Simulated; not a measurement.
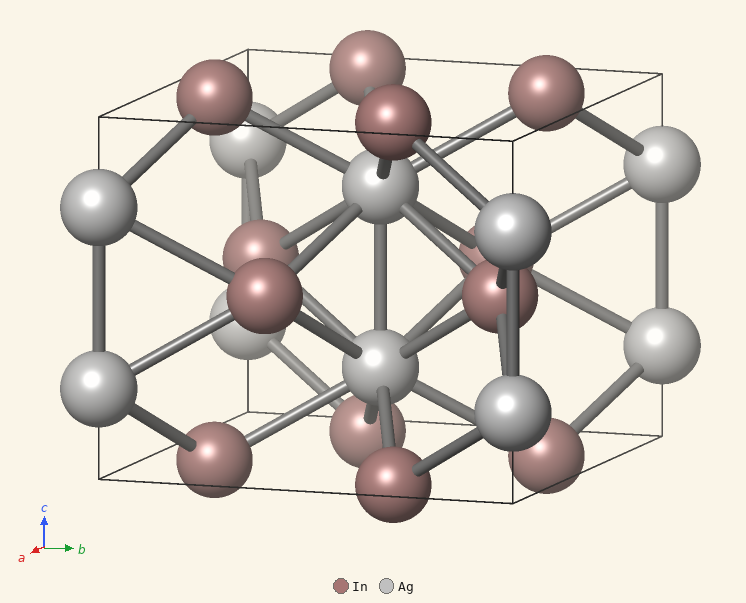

The image is a ball-and-stick drawing of a crystal, viewed slightly off an axis. The conventional unit cell is outlined; an atom on or near a face, edge or corner is repeated at each equivalent position. Cell: a = 6.79 Å, b = 6.79 Å, c = 5.67 Å, α = 90.00°, β = 90.00°, γ = 90.00°.

It derives from a structure as deposited in the Crystallography Open Database. Earlier steps of the study, as a rule a relaxation of our own, may have changed the cell and positions, so they can lie some per cent off the listed ones. A calculation with the program used it as input.

In words:

Composition: In2Ag. The symmetry is that of I4/mcm (No. 140), on a body-centred tetragonal lattice. The cell comprises 4 formula units: 8 In, 4 Ag. Neighbours within bonding distance: In 5 and Ag 10.

Setup: DFT PBEsol, scalar-relativistic, plane waves, PAW; a basis cut at 420 eV, k-points about 0.18 Å⁻¹ apart, Gaussian smearing of 0.1 eV, no spin polarisation.

What does the calculation say: metal or gapped?

No gap: in this calculation bands cross the Fermi level.

Give the Bader charge of each element.

In +0.22 e; Ag -0.44 e.

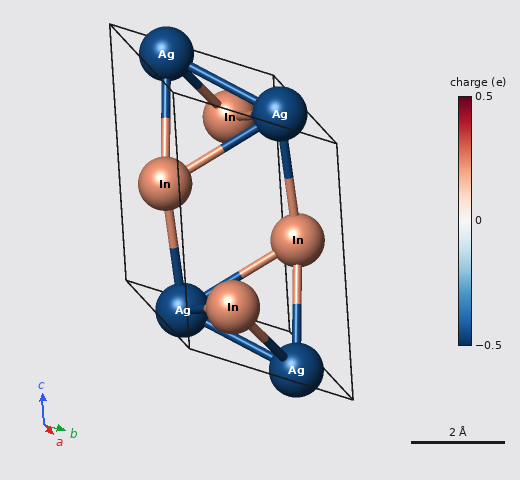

The atoms coloured by those charges. The run's cell of 6 atoms is drawn, so axes and origin can differ from the first picture.

Do the forces and the stress vanish for this geometry?

Yes. All forces vanish to within 0.01 eV/Å. The pressure is 0.0 GPa, close to zero.

Time and hardware: the PBEsol single point behind this (6 atoms in its input) needed 52 s of wall time on one thread of AMD EPYC 9R45 (Zen 5), with a peak memory of 0.94 GiB. The command was `dft run input.yaml --threads 1 --pin off --max-ram 2560MiB --backend cpu --events-out ev --progress --plain --runs-dir out`. The host was shared with other jobs. The program was a development build.
